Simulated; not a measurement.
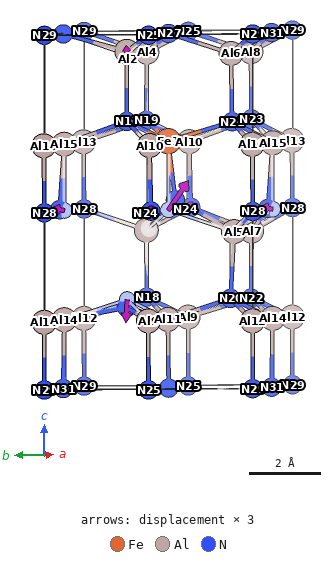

A relaxation of a defect cell of composition Al₁₄FeN₁₆. The starting structure is drawn faded, the final one solid; purple arrows show the displacements, 3 times their true length.

Style: ball-and-stick. Shown: the cell of the calculation (origin shifted), from a free direction.

Case: Fe after trading places with the vacancy, charge +0, atoms relaxed.

Theory: DFT PBE, scalar-relativistic, plane waves, PAW.

Input file:
```yaml
crystal:
  lattice:
    - [6.2604168406, 0.0, 0.0]
    - [-3.1302084203, -5.4216800222, 0.0]
    - [0.0, 0.0, -10.0360866433]
  atoms:
    - { symbol: Fe, position: [0.3333333333, 0.1666666667, 0.5003828871], spin: 2.84 }
    - { symbol: Al, position: [0.1666666667, 0.3333333333, 0.7503828871] }
    - { symbol: Al, position: [0.6666666667, 0.3333333333, 0.2503828871] }
    - { symbol: Al, position: [0.6666666667, 0.3333333333, 0.7503828871] }
    - { symbol: Al, position: [0.1666666667, 0.8333333333, 0.2503828871] }
    - { symbol: Al, position: [0.1666666667, 0.8333333333, 0.7503828871] }
    - { symbol: Al, position: [0.6666666667, 0.8333333333, 0.2503828871] }
    - { symbol: Al, position: [0.6666666667, 0.8333333333, 0.7503828871] }
    - { symbol: Al, position: [0.8333333333, 0.1666666667, 0.0003828871] }
    - { symbol: Al, position: [0.8333333333, 0.1666666667, 0.5003828871] }
    - { symbol: Al, position: [0.3333333333, 0.1666666667, 0.0003828871] }
    - { symbol: Al, position: [0.8333333333, 0.6666666667, 0.0003828871] }
    - { symbol: Al, position: [0.8333333333, 0.6666666667, 0.5003828871] }
    - { symbol: Al, position: [0.3333333333, 0.6666666667, 0.0003828871] }
    - { symbol: Al, position: [0.3333333333, 0.6666666667, 0.5003828871] }
    - { symbol: "N", position: [0.1666666667, 0.3333333333, 0.0596171129] }
    - { symbol: "N", position: [0.1666666667, 0.3333333333, 0.5596171129], spin: -0.42 }
    - { symbol: "N", position: [0.6666666667, 0.3333333333, 0.0596171129] }
    - { symbol: "N", position: [0.6666666667, 0.3333333333, 0.5596171129], spin: -0.45 }
    - { symbol: "N", position: [0.1666666667, 0.8333333333, 0.0596171129] }
    - { symbol: "N", position: [0.1666666667, 0.8333333333, 0.5596171129], spin: -0.45 }
    - { symbol: "N", position: [0.6666666667, 0.8333333333, 0.0596171129] }
    - { symbol: "N", position: [0.6666666667, 0.8333333333, 0.5596171129] }
    - { symbol: "N", position: [0.8333333333, 0.1666666667, 0.3096171129], spin: 0.12 }
    - { symbol: "N", position: [0.8333333333, 0.1666666667, 0.8096171129] }
    - { symbol: "N", position: [0.3333333333, 0.1666666667, 0.3096171129] }
    - { symbol: "N", position: [0.3333333333, 0.1666666667, 0.8096171129] }
    - { symbol: "N", position: [0.8333333333, 0.6666666667, 0.3096171129] }
    - { symbol: "N", position: [0.8333333333, 0.6666666667, 0.8096171129] }
    - { symbol: "N", position: [0.3333333333, 0.6666666667, 0.3096171129], spin: 0.12 }
    - { symbol: "N", position: [0.3333333333, 0.6666666667, 0.8096171129] }
basis:
  ecutwfc: 420
  xc_grid: 2
kpoints:
  mp_grid: { grid: [2, 2, 2], shift: [0.0, 0.0, 0.0] }
hamiltonian:
  xc: pbe
scf:
  occupations: { method: gaussian, width: 0.02 }
output:
  forces: true
  stress: false
  eigenvalues: true
  populations: true
  write_density: true
  write_potential: true
  elf: true
  volumetric_format: npy
magnetization:
  spin_polarized: true
relax:
  adjacent_minimum: "off"
  f_tol: 0.02
  max_steps: 60
```

Run as
```bash
dft run input.yaml --threads 4 --pin off --max-ram 10240MiB --backend cpu --events-out ev --progress --plain --runs-dir out
```

Q: Which element moves most?

A: Nitrogen: up to 0.41 Å, against 0.09 Å for aluminium.

Q: What did the optimiser do to the structure, and how much energy did it gain?

A: The atom that moves furthest is N26 (0.41 Å along [1 −1 1]). Largest moves by element: N 0.41 Å, Al 0.09 Å, Fe 0.04 Å. The lattice vectors keep their values. Among the contacts that change: Fe1–N26 1.915 → 1.696 Å, Al2–N17 1.915 → 1.985 Å, Al11–N16 1.902 → 1.832 Å, Al3–N24 1.902 → 1.836 Å. Among the angles between lasting bonds that change: N26–Al5–N30 110.7° → 93.7°, Fe1–N26–Al3 108.2° → 120.3°, N17–Fe1–N26 108.2° → 118.7°. After 5 geometry steps the energy has fallen by 1.190 eV per cell of the calculation. Largest force component: 2.4 eV/Å at the start, 0.014 eV/Å at the end. The program noted that the starting moments weren't kept.

Limits of the set-up: the periodic images lie only 6.3 Å apart, so the values are limited by the cell's size.

The PBE relaxation behind this (31 atoms in its input) took 2.1 min on 4 threads of Intel Xeon at 2.5 GHz (Skylake/Cascade Lake), with a peak memory of 1.3 GiB. The host was shared, and the program was a development build.
